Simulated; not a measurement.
Scan of the smearing width.
System: ScCu (Pm-3m, 2 atoms in the cell).
Method: DFT PBE, scalar-relativistic, plane waves, PAW; cutoff 420 eV, 7×7×7 k-mesh, Gaussian smearing.
ΔE is the free energy less its value at the smallest setting, 0.01 eV.
Dashed lines or grey bands mark the tolerance: 1 meV/atom.
On logarithmic panels, open markers lie below the reference value and filled ones above.
Values: 0.4 eV, 0.2 eV, 0.1 eV, 0.05 eV and 0.01 eV.

### How do the results converge (to 1 meV/atom and 0.1 GPa)?

The free energy is within 1 meV/atom of the smallest setting's value from 0.05 eV down. It is off by 39 meV/atom at 0.4 eV, 10 meV/atom at 0.2 eV and 2.5 meV/atom at 0.1 eV (always below it). The pressure is within 0.1 GPa of the smallest setting's value from 0.1 eV down. It is 0.50 GPa at 0.4 eV, 0.34 GPa at 0.2 eV and 0.22 GPa at 0.01 eV. The free energy falls with the width because it holds the −TS term of the fractional occupations.

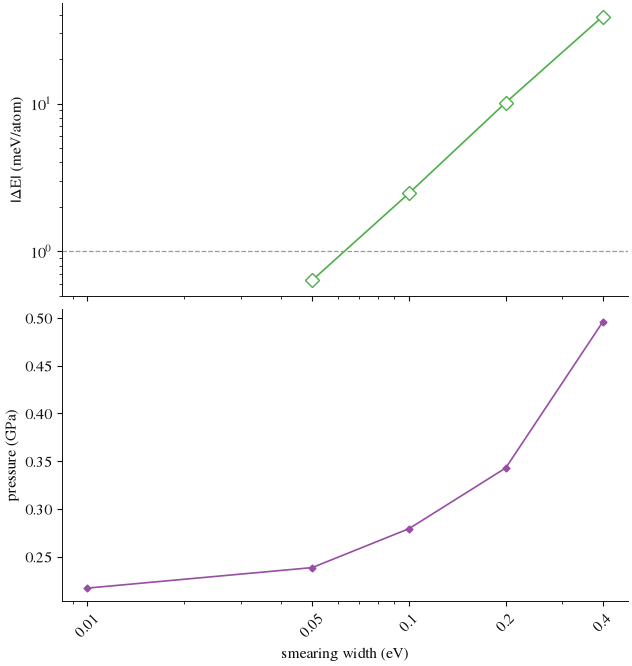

Cost: 5 timed runs behind this (PBE single point; inputs of 2 atoms) took 0.49 to 0.55 s of wall time each (median 0.52 s), on 2 threads (processor not recorded). The program was a development build.
